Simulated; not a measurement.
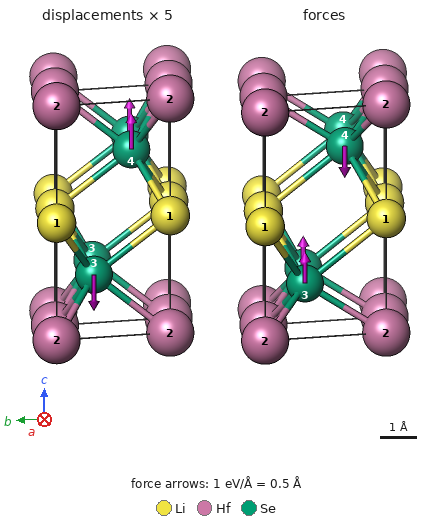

Left: a symmetric starting cell of LiHfSe₂, with purple arrows for the displacements applied to it (without the part that the change of the cell carries along). Right: the displaced structure with the computed forces. Besides, the cell is strained by −2.5 % along c and +6.5 % across it (volume +10.6 %). Style: ball-and-stick. Shown: the cell of the calculation, repeated 2 × 1 × 1 with one cell outlined, from a free direction.

These are results of DFT PBE, scalar-relativistic, plane waves, PAW, not measurements. (plane-wave cutoff 420 eV; k-point mesh 15 × 15 × 6; occupations gaussian; smearing width 0.1 eV; no spin polarisation)

Q: How do the forces relate to the distortion?

A: The Se atoms are displaced by 0.21 Å relative to the cell: Se4 0.21 Å along +c. No relaxation follows. The starting cell wasn't computed here and needn't be at equilibrium, so pressure and forces aren't due to the change alone. Among the bonded contacts that change: Li–Se 2.709 → 2.920 Å, Hf–Se 2.695 → 2.670 Å. The space group stays P-3m1 (No. 164). The pressure is 1.6 GPa (not all of it need come from the change, since the unchanged cell can be under pressure at this level too). The principal stresses (compression positive) are 7.3 GPa along c and −1.2 GPa across it. The largest forces, 1.8 eV/Å, act on Se3 and Se4; on Se3 it points along +c. The forces point straight back along the displacements (cosine −1.00).

Run time: the PBE single point behind this (4 atoms in its input) needed 53 s of wall time on one thread (processor not recorded). The command was `dft run input.yaml --threads 1 --pin off --max-ram 1331MiB --backend cpu --events-out ev --progress --plain --runs-dir out`. The program was a development build.
